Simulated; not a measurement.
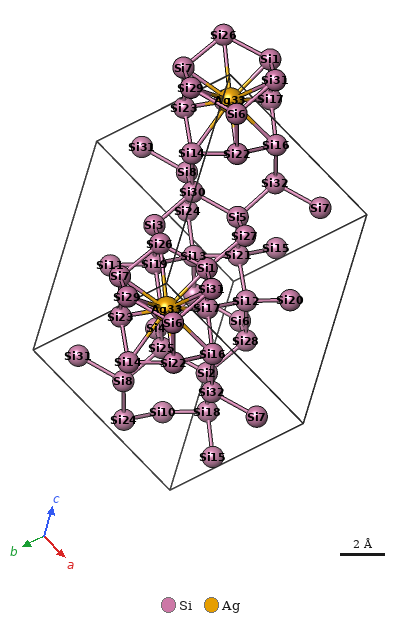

**Figure 1.** The structure as given in the input (ball-and-stick view of the cell of the calculation, seen at an oblique angle; bonded neighbours outside the cell are drawn too; atoms are numbered from 1 in the order of the input). Near neighbours in the crystal (not all of them lie inside the picture): Si has 1 Ag at 2.60 to 3.01 Å and 4 Si at 2.34 to 2.47 Å; Si has 4 Si at 2.34 to 2.37 Å; Ag has 12 Si at 2.60 to 3.01 Å.

## AgSi32 (charge +1): nudged elastic band (part 1 of 3)

AgSi32 (defect cell, 33 atoms in the cell, total charge +1), computed with DFT PBE, scalar-relativistic, plane waves, PAW, no spin polarisation.

The structure derives from a Materials Project entry. It belongs to a series of runs on one base structure; here: climbing-image band for the jump of Ag by 3.18 A. Figures and captions count atoms from 1; the log counts them from 0 in places.

The input:
```yaml
crystal:
  lattice:
    - [-5.7769209609, 3.3353068718, 6.3650226989]
    - [5.7769209609, -3.3353068718, 6.3650226989]
    - [3.8512806405, 6.6706137437, -6.3650226989]
  atoms:
    - { symbol: Si, position: [0.2436692019, 0.071916396, 0.2582578845] }
    - { symbol: Si, position: [0.7390582406, 0.5752177008, 0.2505165823] }
    - { symbol: Si, position: [0.1158007488, 0.4473987164, 0.4991163433] }
    - { symbol: Si, position: [0.6167588039, 0.9481705411, 0.5008913498] }
    - { symbol: Si, position: [0.4886304799, 0.3245924456, 0.7494305066] }
    - { symbol: Si, position: [0.9852954178, 0.8133224519, 0.7415297716] }
    - { symbol: Si, position: [0.8556625645, 0.2008056045, -5.09322e-05] }
    - { symbol: Si, position: [0.3652727863, 0.6983436717, 0.9999910996] }
    - { symbol: Si, position: [0.3252207997, 0.4931204748, 0.2512664035] }
    - { symbol: Si, position: [0.8210252026, 0.9896168326, 0.2503113831] }
    - { symbol: Si, position: [0.1982786576, 0.8600105115, 0.4935303193] }
    - { symbol: Si, position: [0.7045233184, 0.3662411452, 0.5062886745] }
    - { symbol: Si, position: [0.5705932507, 0.7390814584, 0.7496098496] }
    - { symbol: Si, position: [0.0740754831, 0.242024782, 0.7485216035] }
    - { symbol: Si, position: [0.9436265321, 0.6207239942, 1.0000285743] }
    - { symbol: Si, position: [0.4496967628, 0.1142256455, 4.03269e-05] }
    - { symbol: Si, position: [0.4365742203, 0.2647302014, 0.2583101961] }
    - { symbol: Si, position: [0.9253231246, 0.7615269504, 0.2504668141] }
    - { symbol: Si, position: [0.3017213424, 0.6333127495, 0.4990040091] }
    - { symbol: Si, position: [0.8027562438, 0.1342081053, 0.5009749295] }
    - { symbol: Si, position: [0.674937736, 0.5109631753, 0.7495142741] }
    - { symbol: Si, position: [0.1783828919, 0.0064015249, 0.7415187405] }
    - { symbol: Si, position: [0.0492728734, 0.3944321881, -9.90428e-05] }
    - { symbol: Si, position: [0.5516749092, 0.8847773405, 0.9999772494] }
    - { symbol: Si, position: [0.510719262, 0.6792224816, 0.2502587968] }
    - { symbol: Si, position: [0.0081594542, 0.176186651, 0.2514156381] }
    - { symbol: Si, position: [0.3901208046, 0.0518294589, 0.5061957093] }
    - { symbol: Si, position: [0.8836614779, 0.5453858143, 0.4935831526] }
    - { symbol: Si, position: [0.7565378527, 0.9245305977, 0.7484944787] }
    - { symbol: Si, position: [0.260660395, 0.4290620263, 0.7496594179] }
    - { symbol: Si, position: [0.1359358362, 0.8004198305, 1.0000336711] }
    - { symbol: Si, position: [0.6293727117, 0.3065241187, 8.9004e-06] }
    - { symbol: Ag, position: [0.1240949803, 0.1256670785, -0.0003688354] }
total_charge: 1
basis:
  ecutwfc: 420
  xc_grid: 2
kpoints:
  mp_grid: { grid: [2, 2, 2], shift: [0.5, 0.5, 0.5] }
hamiltonian:
  xc: pbe
scf:
  occupations: { method: gaussian, width: 0.02 }
output:
  forces: true
neb:
  images: 5
  f_tol: 0.05
  max_iterations: 70
  order_check: false
  final_atoms:
    - { symbol: Si, position: [0.239339605, 0.0709379737, 0.2503405821] }
    - { symbol: Si, position: [0.7434621473, 0.5754694023, 0.2515055213] }
    - { symbol: Si, position: [0.1098791954, 0.4481705411, 0.4938042907] }
    - { symbol: Si, position: [0.6163385221, 0.9546141857, 0.5064168474] }
    - { symbol: Si, position: [0.4918405458, 0.323813349, 0.7485843619] }
    - { symbol: Si, position: [0.989280738, 0.8207775184, 0.7497412032] }
    - { symbol: Si, position: [0.8706272883, 0.1934758813, -8.9004e-06] }
    - { symbol: Si, position: [0.3640641638, 0.6995801695, 0.9999663289] }
    - { symbol: Si, position: [0.3216171081, 0.4935984751, 0.2584812595] }
    - { symbol: Si, position: [0.825062264, 0.9890368247, 0.2504857259] }
    - { symbol: Si, position: [0.1982786576, 0.8666872505, 0.5009959909] }
    - { symbol: Si, position: [0.6972437562, 0.3657918947, 0.4990250705] }
    - { symbol: Si, position: [0.5746768754, 0.7384730496, 0.7495331859] }
    - { symbol: Si, position: [0.0634257797, 0.2352697986, 0.7416898039] }
    - { symbol: Si, position: [0.9483250908, 0.6152226595, 1.0000227506] }
    - { symbol: Si, position: [0.4507271266, 0.1055678119, 9.90428e-05] }
    - { symbol: Si, position: [0.4259245169, 0.257975218, 0.2514783965] }
    - { symbol: Si, position: [0.9294067493, 0.7609185416, 0.2503901504] }
    - { symbol: Si, position: [0.3017213424, 0.6399894885, 0.5064696807] }
    - { symbol: Si, position: [0.7954766816, 0.1337588548, 0.4937113255] }
    - { symbol: Si, position: [0.6789747974, 0.5103831674, 0.7496886169] }
    - { symbol: Si, position: [0.1747792003, 0.0068795252, 0.7487335965] }
    - { symbol: Si, position: [0.0503032372, 0.3857743545, -4.03269e-05] }
    - { symbol: Si, position: [0.5563734679, 0.8792760058, 0.9999714257] }
    - { symbol: Si, position: [0.5147045822, 0.6866775481, 0.2584702284] }
    - { symbol: Si, position: [0.0113695201, 0.1754075544, 0.2505694934] }
    - { symbol: Si, position: [0.3841992512, 0.0526012836, 0.5008836567] }
    - { symbol: Si, position: [0.8832411961, 0.5518294589, 0.4991086502] }
    - { symbol: Si, position: [0.7609417594, 0.9247822992, 0.7494834177] }
    - { symbol: Si, position: [0.2563307981, 0.428083604, 0.7417421155] }
    - { symbol: Si, position: [0.1347272137, 0.8016563283, 1.0000089004] }
    - { symbol: Si, position: [0.6443374355, 0.2991943955, 5.09322e-05] }
    - { symbol: Ag, position: [0.3759050197, 0.3743329215, 0.0003688354] }
```

Hardware: 4 threads of INTEL XEON PLATINUM @ 2.30GHz (Emerald Rapids), 24 GiB of memory available, shared host.

Launched with:
```bash
dft run input.yaml --threads 4 --pin off --max-ram 8192MiB --backend cpu --events-out ev --progress --plain --runs-dir out
```

Log:
```
Warning: neb: disabling space-group detection — the band's intermediate images generally break the endpoint symmetry, so no spatial operation reduces the k-mesh or symmetrises the density, except that a semilocal band can use its path's symmetry ahead of convergence; time reversal is kept, so that k and −k are solved as one point where they differ and the mesh holds both, and exact exchange and, on two spinor components, a DFT+U term hold to it where the run has them: on two components no moment then forms, and a state that bears one, which a typed moment (crystal.atoms[].spin; refused beside efield: under a hybrid functional) reaches, can lie lower, under hf by electronvolts; crystal.symmetry.detect: false (a key that needs symmetry detection or time reversal refuses this as the deck is read) with time_reversal: false beside it drops time reversal too
Engine: dft, x86_64-unknown-linux-gnu
Pseudopotentials: kind: paw
Pseudopotential: Si, paw, valence charge 4, recommended cutoff 420 eV (normal), Si.paw
Pseudopotential: Ag, paw, valence charge 19, recommended cutoff 420 eV (normal), Ag.paw
Functional definition: PBE
  parameter kappa = 0.804
  parameter beta = 0.06672455060314922
  exchange = pbe_x(kappa = kappa, mu = beta*pi^2/3)
  correlation = pbe_c(beta = beta)
parallel-image band execution: 4 concurrent image workers
NEB image 0
Crystal: 33 atoms, lattice volume = 654.080 Å³
Basis set: ecut = 420 eV, 12787 PW (Γ), exchange–correlation on 128×128×144 points (8 copies of the dense FFT grid, shifted against one another)
Bands: 106, of which v1, the nominal top of the filled ones, is band 73 counted from 1 (72 counted from 0)
Symmetry: 1 space group operations
k-points: 4 of 8 (time reversal used)
Non-local potential: Si, projectors of the file, l = 0: 2, l = 1: 2, l = 2: 2
Non-local potential: Ag, projectors of the file, l = 0: 3, l = 1: 2, l = 2: 2, l = 3: 1
PAW form: soft (Blöchl's): semilocal exchange-correlation on the pseudo side does not see the compensation charge
PAW one-centre angular grid: Si, 110 points (default); XC on 64 Gauss nodes
PAW one-centre angular grid: Ag, 590 points (default); XC on 64 Gauss nodes
Initial density: superposition of atomic densities (neutral atoms scaled as one to the charged cell's electrons: chi_scale 0, normalization atom), corrected by the library's trained network
Initial wavefunctions: pseudopotential atomic-orbital guess
Functional: x = pbe(κ = 0.804, μ = 0.2195149727645171), c = pbe(β = 0.06672455060314922)
SCF iter   1: F=—  HF=-27941.488335 eV  |F-HF|=—  |Δ(HF+E_count)|=         —  Δρ=1.27e-2  dr2=2.20e0  ethr=1.77e-3  ⟨swp⟩=6.2  Hψ=1940  notcnv=0  defer=38
preconditioner: auto → Resta (q_TF=auto, 2.125 Å⁻¹)  ε∞=5.6  [insulator: Δε(μ)=0.470 eV  Ē_g=7.925 eV  σ=0.020 eV  W_gap=1.00  n_scr=100 (ndim 8)  ℏωp=17.1 eV  f_vac=0.000  D(μ)=0.00/eV (n_scr^D=0)  ε∞_Penn≈5.6]
SCF iter   2: F=—  HF=-27941.027474 eV  |F-HF|=—  |Δ(HF+E_count)|=   4.61e-1  Δρ=3.36e-3  dr2=5.86e-2  ethr=1.51e-3  ⟨swp⟩=3.0  Hψ=829  notcnv=0  defer=106
SCF iter   3: F=—  HF=-27941.015634 eV  |F-HF|=—  |Δ(HF+E_count)|=   1.18e-2  Δρ=9.89e-4  dr2=1.25e-2  ethr=4.01e-5  ⟨swp⟩=2.0  Hψ=763  notcnv=0  defer=107
SCF iter   4: F=—  HF=-27941.015367 eV  |F-HF|=—  |Δ(HF+E_count)|=   2.67e-4  Δρ=4.45e-4  dr2=1.35e-3  ethr=8.53e-6  ⟨swp⟩=2.5  Hψ=612  notcnv=0  defer=107
SCF iter   5: F=—  HF=-27941.015649 eV  |F-HF|=—  |Δ(HF+E_count)|=   2.82e-4  Δρ=7.95e-5  dr2=7.54e-5  ethr=9.23e-7  ⟨swp⟩=2.0  Hψ=584  notcnv=0  defer=107
SCF iter   6: F=—  HF=-27941.015940 eV  |F-HF|=—  |Δ(HF+E_count)|=   2.92e-4  Δρ=2.68e-5  dr2=5.95e-6  ethr=5.16e-8  ⟨swp⟩=2.0  Hψ=623  notcnv=0  defer=107
SCF iter   7: F=—  HF=-27941.015947 eV  |F-HF|=—  |Δ(HF+E_count)|=   6.36e-6  Δρ=3.29e-6  dr2=1.52e-7  ethr=4.08e-9  ⟨swp⟩=2.0  Hψ=595  notcnv=0  defer=107
SCF iter   8: F=-27941.015947 eV  HF=-27941.015947 eV  |F-HF|=8.59e-9  |Δ(HF+E_count)|=   1.72e-7  Δρ=1.61e-6  dr2=2.48e-8  ethr=6.85e-11  ⟨swp⟩=4.0  Hψ=1300  notcnv=0
SCF 1 converged in 8 iterations: F = -27941.015947 eV  dr2 = 2.48e-8
  greatest PAW one-centre occupation: 1.000 electrons in one spin orbital (limit 2), on the Ag atom at site 32 (counted from 0), in its partial waves of l = 0
NSCF: frozen V_eff on 4 k-points
NEB image 6
SCF iter   1: F=—  HF=-27941.488342 eV  |F-HF|=—  |Δ(HF+E_count)|=         —  Δρ=1.27e-2  dr2=2.20e0  ethr=1.77e-3  ⟨swp⟩=6.5  Hψ=1941  notcnv=0  defer=38
SCF iter   2: F=—  HF=-27941.027474 eV  |F-HF|=—  |Δ(HF+E_count)|=   4.61e-1  Δρ=3.36e-3  dr2=5.86e-2  ethr=1.51e-3  ⟨swp⟩=3.0  Hψ=829  notcnv=0  defer=106
SCF iter   3: F=—  HF=-27941.015653 eV  |F-HF|=—  |Δ(HF+E_count)|=   1.18e-2  Δρ=9.89e-4  dr2=1.25e-2  ethr=4.01e-5  ⟨swp⟩=2.0  Hψ=763  notcnv=0  defer=107
SCF iter   4: F=—  HF=-27941.015367 eV  |F-HF|=—  |Δ(HF+E_count)|=   2.85e-4  Δρ=4.45e-4  dr2=1.35e-3  ethr=8.53e-6  ⟨swp⟩=2.5  Hψ=612  notcnv=0  defer=107
SCF iter   5: F=—  HF=-27941.015667 eV  |F-HF|=—  |Δ(HF+E_count)|=   3.00e-4  Δρ=7.95e-5  dr2=7.54e-5  ethr=9.23e-7  ⟨swp⟩=2.0  Hψ=584  notcnv=0  defer=107
SCF iter   6: F=—  HF=-27941.015940 eV  |F-HF|=—  |Δ(HF+E_count)|=   2.73e-4  Δρ=2.68e-5  dr2=5.94e-6  ethr=5.16e-8  ⟨swp⟩=2.0  Hψ=623  notcnv=0  defer=107
SCF iter   7: F=—  HF=-27941.015947 eV  |F-HF|=—  |Δ(HF+E_count)|=   6.36e-6  Δρ=3.28e-6  dr2=1.50e-7  ethr=4.07e-9  ⟨swp⟩=2.0  Hψ=595  notcnv=0  defer=107
SCF iter   8: F=-27941.015947 eV  HF=-27941.015947 eV  |F-HF|=8.79e-9  |Δ(HF+E_count)|=   1.72e-7  Δρ=1.62e-6  dr2=2.48e-8  ethr=6.85e-11  ⟨swp⟩=4.0  Hψ=1300  notcnv=0
SCF 2 converged in 8 iterations: F = -27941.015947 eV  dr2 = 2.48e-8
[... from here on the iterations of each SCF are left out, up to the last one ...]
NSCF: frozen V_eff on 4 k-points
NEB end point (image 0): max|allowed force component| = 1.438e-2 eV/Å (the criterion of neb.relax_end_points is 1.000e-2)
NEB end point (image 6): max|allowed force component| = 1.438e-2 eV/Å (the criterion of neb.relax_end_points is 1.000e-2)
NEB image 1
preconditioner: auto → Resta (q_TF=auto, 2.125 Å⁻¹)  ε∞=5.6  [insulator: Δε(μ)=0.471 eV  Ē_g=7.970 eV  σ=0.020 eV  W_gap=1.00  n_scr=100 (ndim 8)  ℏωp=17.1 eV  f_vac=0.000  D(μ)=0.00/eV (n_scr^D=0)  ε∞_Penn≈5.6]
SCF 3 converged in 8 iterations: F = -27940.619718 eV  dr2 = 2.82e-8
NEB image 2
preconditioner: auto → Resta (q_TF=auto, 2.125 Å⁻¹)  ε∞=5.5  [insulator: Δε(μ)=0.503 eV  Ē_g=8.051 eV  σ=0.020 eV  W_gap=1.00  n_scr=100 (ndim 8)  ℏωp=17.1 eV  f_vac=0.000  D(μ)=0.00/eV (n_scr^D=0)  ε∞_Penn≈5.5]
SCF 4 converged in 8 iterations: F = -27939.808675 eV  dr2 = 3.69e-8
NEB image 3
preconditioner: auto → Resta (q_TF=auto, 2.125 Å⁻¹)  ε∞=5.4  [insulator: Δε(μ)=0.554 eV  Ē_g=8.090 eV  σ=0.020 eV  W_gap=1.00  n_scr=100 (ndim 8)  ℏωp=17.1 eV  f_vac=0.000  D(μ)=0.00/eV (n_scr^D=0)  ε∞_Penn≈5.4]
SCF 5 converged in 8 iterations: F = -27939.324734 eV  dr2 = 3.45e-8
NEB image 4
SCF 6 converged in 8 iterations: F = -27939.808675 eV  dr2 = 3.69e-8
NEB image 5
SCF 7 converged in 8 iterations: F = -27940.619718 eV  dr2 = 2.83e-8
NEB iter   1: max|band force component| = 2.584e0 eV/Å  barrier→ = 1.6912 eV  barrier← = 1.6912 eV  Δτ_max = 0.1037 Å  (56 SCF iters)
NEB image 1
Initial density: handed on by an earlier stage of this run
Initial wavefunctions: those handed on with the density
preconditioner: auto → Resta (q_TF=auto, 2.125 Å⁻¹)  ε∞=5.7  [insulator: Δε(μ)=0.571 eV  Ē_g=7.843 eV  σ=0.020 eV  W_gap=1.00  n_scr=100 (ndim 8)  ℏωp=17.1 eV  f_vac=0.000  D(μ)=0.00/eV (n_scr^D=0)  ε∞_Penn≈5.7]
SCF 8 converged in 7 iterations: F = -27940.829560 eV  dr2 = 5.15e-8
NEB image 2
preconditioner: auto → Resta (q_TF=auto, 2.125 Å⁻¹)  ε∞=5.7  [insulator: Δε(μ)=0.586 eV  Ē_g=7.892 eV  σ=0.020 eV  W_gap=1.00  n_scr=100 (ndim 8)  ℏωp=17.1 eV  f_vac=0.000  D(μ)=0.00/eV (n_scr^D=0)  ε∞_Penn≈5.7]
SCF 9 converged in 8 iterations: F = -27940.520951 eV  dr2 = 5.98e-9
NEB image 3
preconditioner: auto → Resta (q_TF=auto, 2.125 Å⁻¹)  ε∞=5.6  [insulator: Δε(μ)=0.637 eV  Ē_g=7.913 eV  σ=0.020 eV  W_gap=1.00  n_scr=100 (ndim 8)  ℏωp=17.1 eV  f_vac=0.000  D(μ)=0.00/eV (n_scr^D=0)  ε∞_Penn≈5.6]
SCF 10 converged in 8 iterations: F = -27940.373220 eV  dr2 = 6.99e-9
NEB image 4
SCF 11 converged in 8 iterations: F = -27940.520951 eV  dr2 = 6.01e-9
NEB image 5
SCF 12 converged in 7 iterations: F = -27940.829560 eV  dr2 = 5.14e-8
NEB iter   2: max|band force component| = 5.981e-1 eV/Å  barrier→ = 0.6427 eV  barrier← = 0.6427 eV  Δτ_max = 0.0373 Å  (38 SCF iters)
NEB image 1
preconditioner: auto → Resta (q_TF=auto, 2.125 Å⁻¹)  ε∞=5.7  [insulator: Δε(μ)=0.570 eV  Ē_g=7.833 eV  σ=0.020 eV  W_gap=1.00  n_scr=100 (ndim 8)  ℏωp=17.1 eV  f_vac=0.000  D(μ)=0.00/eV (n_scr^D=0)  ε∞_Penn≈5.7]
SCF 13 converged in 6 iterations: F = -27940.841013 eV  dr2 = 2.53e-8
NEB image 2
preconditioner: auto → Resta (q_TF=auto, 2.125 Å⁻¹)  ε∞=5.7  [insulator: Δε(μ)=0.584 eV  Ē_g=7.871 eV  σ=0.020 eV  W_gap=1.00  n_scr=100 (ndim 8)  ℏωp=17.1 eV  f_vac=0.000  D(μ)=0.00/eV (n_scr^D=0)  ε∞_Penn≈5.7]
SCF 14 converged in 6 iterations: F = -27940.575123 eV  dr2 = 8.70e-8
NEB image 3
preconditioner: auto → Resta (q_TF=auto, 2.125 Å⁻¹)  ε∞=5.7  [insulator: Δε(μ)=0.634 eV  Ē_g=7.887 eV  σ=0.020 eV  W_gap=1.00  n_scr=100 (ndim 8)  ℏωp=17.1 eV  f_vac=0.000  D(μ)=0.00/eV (n_scr^D=0)  ε∞_Penn≈5.7]
SCF 15 converged in 7 iterations: F = -27940.460894 eV  dr2 = 9.10e-9
NEB image 4
SCF 16 converged in 6 iterations: F = -27940.575123 eV  dr2 = 8.70e-8
NEB image 5
SCF 17 converged in 6 iterations: F = -27940.841013 eV  dr2 = 2.56e-8
NEB iter   3: max|band force component| = 1.154e-1 eV/Å  barrier→ = 0.5551 eV  barrier← = 0.5551 eV  CI = image 3  Δτ_max = 0.0108 Å  (31 SCF iters)
NEB image 1
preconditioner: auto → Resta (q_TF=auto, 2.125 Å⁻¹)  ε∞=5.7  [insulator: Δε(μ)=0.568 eV  Ē_g=7.831 eV  σ=0.020 eV  W_gap=1.00  n_scr=100 (ndim 8)  ℏωp=17.1 eV  f_vac=0.000  D(μ)=0.00/eV (n_scr^D=0)  ε∞_Penn≈5.7]
SCF 18 converged in 5 iterations: F = -27940.840978 eV  dr2 = 7.69e-8
NEB image 2
preconditioner: auto → Resta (q_TF=auto, 2.125 Å⁻¹)  ε∞=5.7  [insulator: Δε(μ)=0.584 eV  Ē_g=7.867 eV  σ=0.020 eV  W_gap=1.00  n_scr=100 (ndim 8)  ℏωp=17.1 eV  f_vac=0.000  D(μ)=0.00/eV (n_scr^D=0)  ε∞_Penn≈5.7]
SCF 19 converged in 6 iterations: F = -27940.577384 eV  dr2 = 5.55e-9
```
